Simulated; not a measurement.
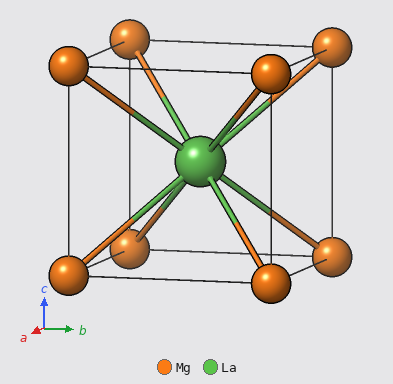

Figure: ball-and-stick view slightly off an axis. Atoms at the boundary of the conventional unit cell (the box) are drawn once for each face, edge or corner they touch. Cell: a = 4.01 Å, b = 4.01 Å, c = 4.01 Å, α = 90.00°, β = 90.00°, γ = 90.00°.

About the cell: it is a structure as deposited in the Crystallography Open Database, scaled to 102.7 % of the listed volume, and it is unrelaxed. It went into a calculation with the program.

Question: What structure is drawn here?

Answer: It has the composition LaMg. The lattice is primitive cubic and the space group Pm-3m (No. 221). This arrangement goes by the name caesium chloride (CsCl, B2) type. Atoms per cell: 2 (1 La, 1 Mg). The coordination shell of Mg holds eight La in a cubic arrangement at about 3.5 Å. Around each La lie eight Mg in a cubic arrangement at about 3.5 Å. The bonds build a three-dimensional framework.

Results below were computed with DFT, PAW plane waves, PBE, spin-orbit; the settings were a kinetic-energy cutoff of 420 eV, an 8×8×8 mesh of k-points, Fermi-Dirac smearing of 0.1 eV, no moments seeded, so the run stays non-magnetic, spinor wavefunctions.

Question: What is the electronic character?

Answer: No gap: in this calculation bands cross the Fermi level.

Question: What net charge does each kind of atom have (Bader)?

Answer: La +0.48 e; Mg -0.48 e.

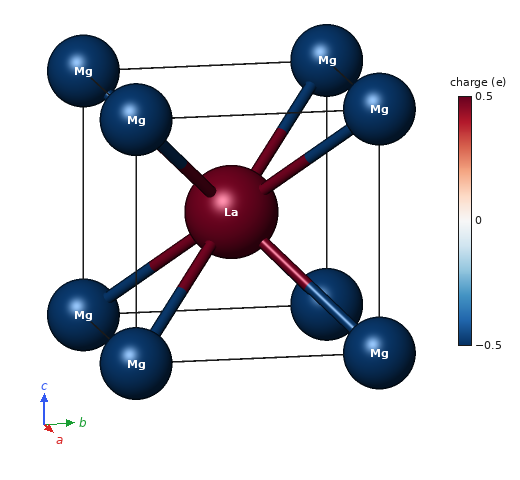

The atoms coloured by those charges. The run's cell of 2 atoms is drawn.

Question: Can this geometry be taken as optimised?

Answer: No. All forces vanish to within 0.01 eV/Å. The pressure is -0.8 GPa, so the cell would contract.

Timing: the run behind this (2 atoms in its input) took 14 s of wall time on 2 threads (processor not recorded). The program was a development build.
